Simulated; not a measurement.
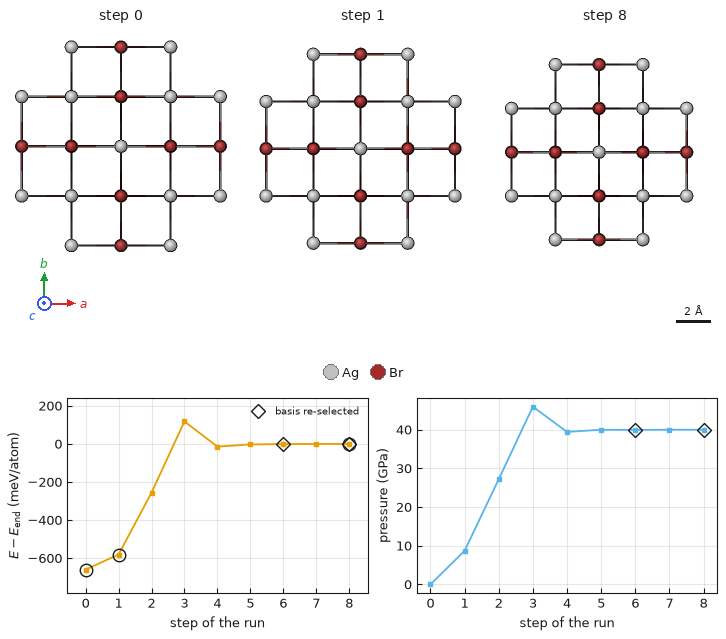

Frames of a relaxation of solid AgBr (set up in Fm-3m), marked on the history of the run. The picture is a ball-and-stick view of the conventional cell (4 times the calculation's cell), seen along the c axis. Lengths and directions refer to the drawn axes.

Case: relaxed at 40 GPa.

Theory: DFT PBE, scalar-relativistic, plane waves, PAW. Settings: plane-wave cutoff 420 eV; k-point mesh 8 × 8 × 8; occupations fixed; target pressure 40 GPa; no spin polarisation; cell and atoms relaxed; force threshold 0.001 eV/Å; at most 60 steps.

Describe the path.

After 6 accepted moves (8 points after the start) the energy has risen by 660 meV per atom. With the target pressure of 40 GPa, the enthalpy E + pV changes by −1294 meV per atom. All forces vanish by symmetry, so only the cell relaxes. The pressure goes from 0.00 to 40.00 GPa. At 2 points the geometry stayed and the basis and grid were re-selected for the new cell (energy shift of 1.7 meV per atom at most each time). No atom moves by more than 0.005 Å relative to the cell. Cell: a = b = c 5.841 → 5.151 Å (−11.8 %). Volume −31.4 %. Near-neighbour distances that change, for instance: Ag–Br 2.920 → 2.575 Å. The space group stays Fm-3m (No. 225). The run took about 21 core-seconds on a shared host. From step 0 to 1: volume −13.9 %, energy +79.3 meV per atom. From step 1 to 8: volume −20.3 %, energy +581 meV per atom.
